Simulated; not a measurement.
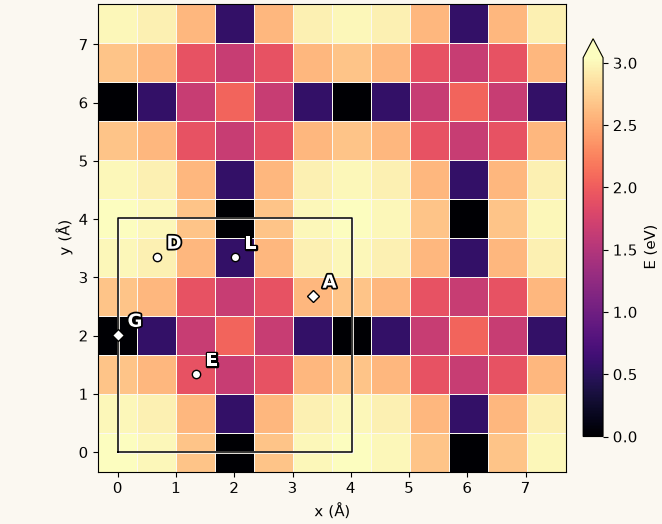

C on a SrHg(100) slab cut from the Pm-3m phase (4 atoms of substrate and one adsorbate in a 1 × 1 cell). One C atom a 1 × 1 cell is placed over a mesh of places on the rigid (1 0 0) surface, and only its height is relaxed. Places are given modulo a cell vector. The map is drawn in real space over the plane of the surface. The scan uses a 6 × 6 grid. Energies are in eV, from the lowest grid point. At some places the adsorbate sinks to or below the level of the top layer. With one adsorbate in each 1 × 1 cell, its nearest image is 4.0 Å away, so neighbouring adsorbates interact. The calculation used an electronic-structure code, DFT PBE, scalar-relativistic, plane waves, PAW.

In the figure: one coloured cell a grid point, the outline of one cell of the 2 × 2 shown, one colour for all values above the top of the scale, lettered points.

Q: Rank the lettered points by energy, lowest first.

A: G (0.00 eV), L (0.56 eV), E (1.91 eV), A (2.59 eV), D (2.95 eV).
